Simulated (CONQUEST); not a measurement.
# A series of single points on SnS

System: SnS (Fm-3m, 4 atoms in the cell).
Method: Kohn-Sham DFT of a periodic cell, PBE, PseudoDojo NC PBE, no spin polarisation (CONQUEST 1.3).

The 7 runs differ only in the geometry, by an even scaling of the cell at fixed fractional positions. The structure derives from an entry of the Crystallography Open Database.

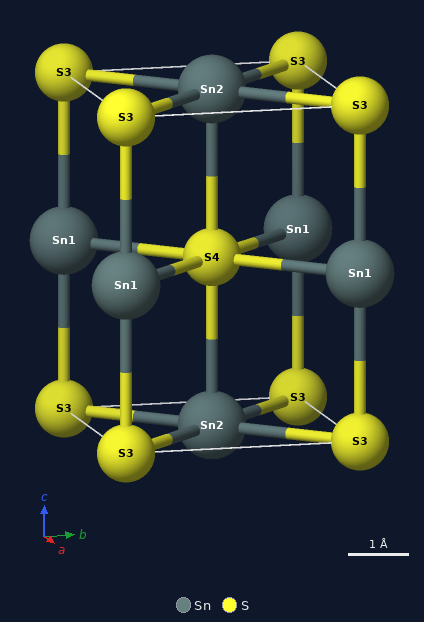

Figure 1. The structure of run 4 (ball-and-stick view of the cell of the calculation, seen slightly off an axis; atoms are numbered from 1 in the order of the input).

## Input of run 4
```
IO.Title SnS
IO.Coordinates coords.dat
IO.FractionalAtomicCoords T
IO.Iprint 2
IO.Iprint_init 1
General.NumberOfSpecies 2
General.PseudopotentialType hamann
AtomMove.TypeOfRun static
AtomMove.FullStress T
Grid.PointsAlongX 40
Grid.PointsAlongY 40
Grid.PointsAlongZ 60
DM.SolutionMethod diagon
Diag.MPMesh T
Diag.GammaCentred T
Diag.MPMeshX 7
Diag.MPMeshY 7
Diag.MPMeshZ 5
Diag.kT 0.00183747
minE.SCTolerance 1e-6
SC.MaxIters 100
IO.AtomChargeOutput T
%block ChemicalSpeciesLabel
1 118.710 Sn
2 32.070 S
%endblock
```

Command:
```bash
Conquest
```

Lattice vectors (Å) and fractional positions of run 4:
```
   4.101219    0.000000    0.000000
   0.000000    4.101219    0.000000
   0.000000    0.000000    5.800000
Sn  0.000000  0.000000  0.500000
Sn  0.500000  0.500000  0.000000
S   0.000000  0.000000  0.000000
S   0.500000  0.500000  0.500000
```

Run 3 has the same physical settings and fractional positions; its lattice vectors (Å) are:
```
   4.073694    0.000000    0.000000
   0.000000    4.073694    0.000000
   0.000000    0.000000    5.761073
```

## Results, with one run withheld

```csv
run,volume per atom (Å³),"free energy per atom, from the lowest run given (meV)",pressure (GPa),gap on the mesh (eV)
1,22.926,46.01,6.65,0.63
2,23.413,28.30,4.98,0.68
3,23.901,?,?,?
4,24.389,6.23,2.31,0.75
5,24.877,1.23,0.98,0.77
6,25.365,0.00,−0.06,0.78
7,25.852,1.51,−0.95,0.80
```

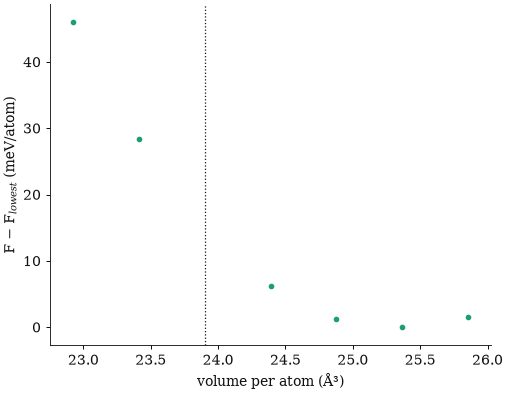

Figure 2. Free energy per atom of the runs given; the dotted line marks run 3.

What should run 3 give?

A cubic polynomial in V^(−2/3) (the Birch–Murnaghan form), fitted to the 6 runs given, misses them by at most 0.15 meV per atom. With x = V^(−2/3) − 0.11876 Å⁻², it reads F = 5.6625 + 4100.4 x + 7.2361e+05 x² + 2.9825e+05 x³ (meV per atom). At run 3 it gives 15.12 meV per atom, and the run itself gives 15.31. The slope of the fit gives a pressure −dF/dV of 3.58 GPa there, and the run prints 3.61 GPa. The fit has its minimum at 25.337 Å³ per atom, where V d²F/dV² gives 54.5 GPa: the bulk modulus at this level, since symmetry fixes the shape and the positions. The gap on the mesh goes, without turning, from 0.63 eV in run 1 to 0.80 eV in run 7; run 3 has 0.73 eV. These are gaps of this functional on this mesh, which can miss the band edges; they aren't the measured gap.

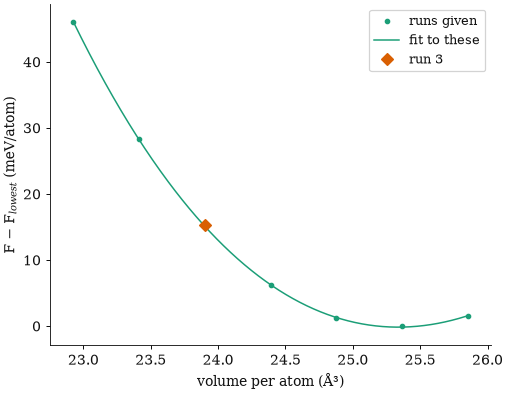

Figure 3. The fit and the withheld run.

## Some lines of the output (run 3)
```
[...]
          DFT Total Energy                 :      -179.708441557144710 Ha
          Free Energy (E-TS)               :      -179.711943777057968 Ha
          DFT Total Energy                 :      -179.711924236488869 Ha
          Free Energy (E-TS)               :      -179.711960154149864 Ha
          DFT Total Energy                 :      -179.711953961755995 Ha
          Free Energy (E-TS)               :      -179.711959254547310 Ha
          DFT Total Energy                 :      -179.711956661260274 Ha
          Free Energy (E-TS)               :      -179.711959332124081 Ha
          DFT Total Energy                 :      -179.711956978079513 Ha
          Free Energy (E-TS)               :      -179.711959480045152 Ha
          DFT Total Energy                 :      -179.711957186520806 Ha
      | Free Energy as E-TS      =      -179.711959480045152 Ha
      |* DFT total energy        =      -179.711957186520806 Ha
    force: Average pressure:      3.60665370 GPa
```

Notes: With a small basis of atomic orbitals these values can differ much from converged plane-wave results.

Cost: 7 timed runs behind this (PBE equation of state) took 71 to 82 s of wall time each (median 79 s), on one thread of Intel Xeon Platinum 8175M (Skylake/Cascade Lake). The hosts were shared, so the times are rough.
